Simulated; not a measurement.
Given this structure:

```
Zr Si O
1.0
     6.67752    0.00000    0.00000
     0.00000    6.67752    0.00000
     0.00000    0.00000    6.02347
Zr Si O
4 4 16
Direct
  0.00000 0.00000 0.00000
  0.00000 0.50000 0.25000
  0.50000 0.50000 0.50000
  0.50000 0.00000 0.75000
  0.00000 0.00000 0.50000
  0.50000 0.00000 0.25000
  0.50000 0.50000 0.00000
  0.00000 0.50000 0.75000
  0.50000 0.31624 0.81967
  0.68376 0.00000 0.06967
  0.31624 0.00000 0.06967
  0.00000 0.18376 0.31967
  0.31624 0.50000 0.18033
  0.50000 0.18376 0.43033
  0.50000 0.81624 0.43033
  0.18376 0.00000 0.68033
  0.00000 0.81624 0.31967
  0.18376 0.50000 0.56967
  0.81624 0.50000 0.56967
  0.50000 0.68376 0.81967
  0.81624 0.00000 0.68033
  0.00000 0.68376 0.93033
  0.00000 0.31624 0.93033
  0.68376 0.50000 0.18033
```

**Work out the structure from the coordinates.**

The stoichiometry is ZrSiO$_{4}$. It takes space group I4_1/amd (No. 141) on a body-centred tetragonal lattice. One cell contains 4 Zr, 4 Si, 16 O, 24 atoms in all. Zr is linked to eight O at 2.15 to 2.28 Å. Each Si has four O in a distorted tetrahedral arrangement at 1.64 Å. The O atoms are each bonded to two Zr and one Si (2.15 to 2.28 Å to Zr, 1.64 Å to Si). Some metal-metal contacts may not be counted. The bonds build a three-dimensional framework.

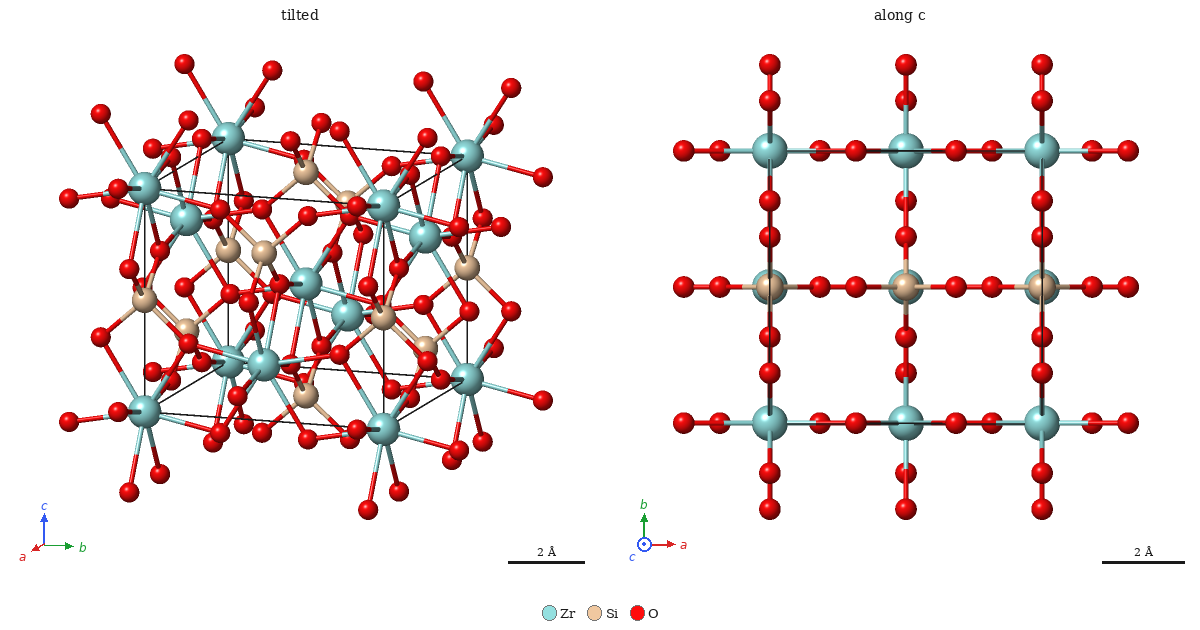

An orthographic ball-and-stick view of the structure, slightly off an axis and along the c axis. The lines enclose the conventional unit cell; boundary atoms appear with their images. Some neighbours outside the box are added.

The initial geometry was a structure listed in the Materials Project. Earlier steps of the study may have refined or changed the cell and positions. It was the input of a calculation with the program.

Timing: the run behind this (12 atoms in its input) needed 11 s of wall time on 8 threads of Arm Neoverse V1, with a peak memory of 0.71 GiB. Launch command: `dft run input.yaml --threads 8 --pin off --max-ram 16384MiB --backend cpu --events-out ev --progress --plain --runs-dir out`. The host was shared, and the program was a development build.
